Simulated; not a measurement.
Consider this structure.

```
As Ga C O
1.0
     4.00100    0.00000    0.00000
    -2.00050    3.46497    0.00000
     0.00000    0.00000   27.50031
As Ga C O
3 3 1 1
Direct
  0.00000 0.00000 0.30881
  0.33333 0.66667 0.42761
  0.66588 0.33175 0.54841
  0.33333 0.66667 0.33851
  0.66644 0.33288 0.45564
  0.99924 0.99847 0.57592
  0.00023 0.00045 0.64930
  0.99904 0.99808 0.69119
```

Q: Before looking at a picture, describe the arrangement of atoms.

A: Chemical formula Ga$_{3}$As$_{3}$CO. One cell contains 3 Ga, 3 As, 1 C, 1 O, 8 atoms in all. Each C has one Ga and one O in a nearly linear arrangement (2.02 Å to Ga, 1.15 Å to O). O is linked to one C at 1.15 Å. The contacts within bonding distance build Ga3As3CO layers parallel to (001).

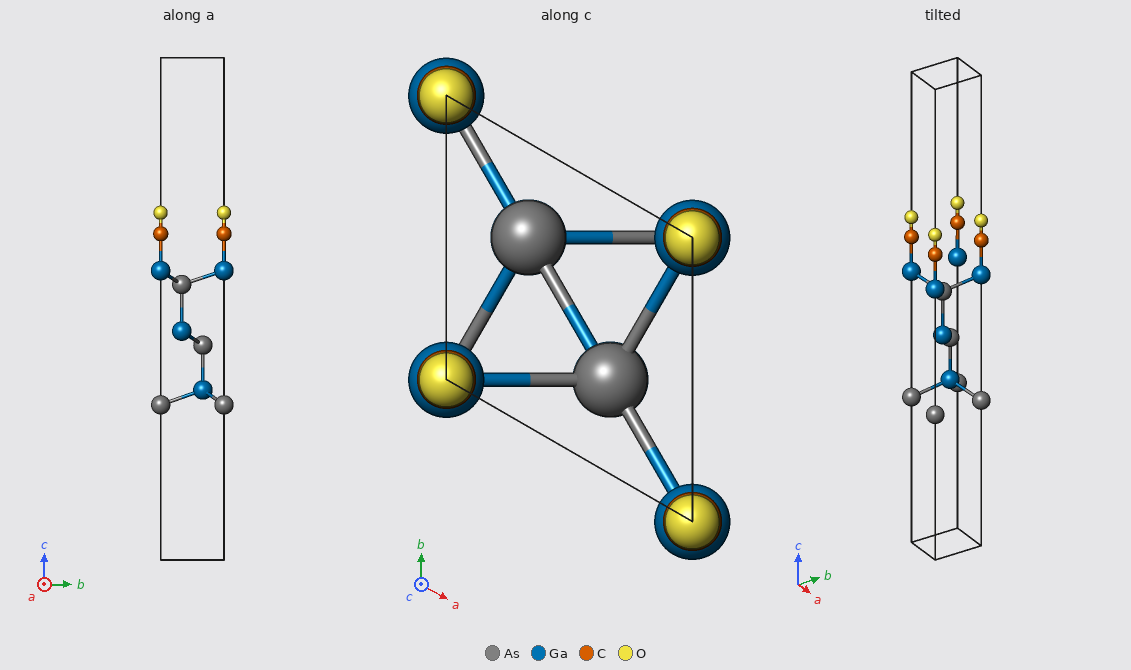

View along the a axis, along the c axis and slightly off an axis, drawn as a ball-and-stick model. The simulation cell is drawn as a box. Colours: gallium blue, arsenic grey, carbon orange, oxygen yellow.

Provenance: a structure based on an entry of the Crystallography Open Database, from which, or from its relaxed cell, a slab was cut and an adsorbate added. The atoms were relaxed in a fixed cell with DFT PBEsol, scalar-relativistic, plane waves, PAW, but for three held in place.

The PBEsol relaxation behind this (8 atoms in its input) took 2.5 min of wall time on 2 threads of Intel Xeon 6975P-C (Granite Rapids), with a peak memory of 0.98 GiB. Command: `dft run input.yaml --threads 2 --pin off --max-ram 5120MiB --backend cpu --events-out ev --progress --plain --runs-dir out`. The host was shared with other jobs. The program was a development build.
